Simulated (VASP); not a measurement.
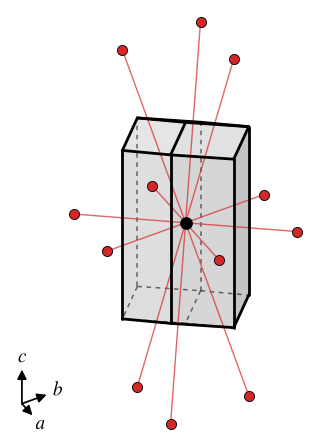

Crystal: KNaCl2, a cell listed in the Materials Project, as set up for an electronic-structure calculation. The Wigner–Seitz cell of the crystal's lattice, with lines to the lattice points that define its faces. The drawing is computed from the coordinates (standard cell, symmetry found to 0.002 Å).

a = 4.173 Å, b = 4.173 Å, c = 20.848 Å, α = 90.00°, β = 90.00°, γ = 120.00°; space group R-3m (No. 166, hexagonal axes).

Which of Fedorov's five parallelohedra is it?

Answer. A rhombic dodecahedron: 12 faces (12 with 4 edges), 24 edges, 14 vertices. Its volume is that of the primitive cell, 104.8 Å³.

Which lattice vectors do the faces bisect?

Answer.
```json
{"example": "a + b", "length (Å)": "4.17", "faces": "6", "edges of each": "4", "area (Å²)": "15.7"}
{"example": "2/3 a + 1/3 b + 1/3 c", "length (Å)": "7.36", "faces": "6", "edges of each": "4", "area (Å²)": "5.3"}
```

Run time: the PBE single point behind this (4 atoms in its input) took 8.8 min (wall time) on one MPI rank of Intel Xeon Platinum 8259CL (Skylake/Cascade Lake). Command: `mpirun -np 1 vasp_std > vasp.out`. The host was shared, so the time is rough.
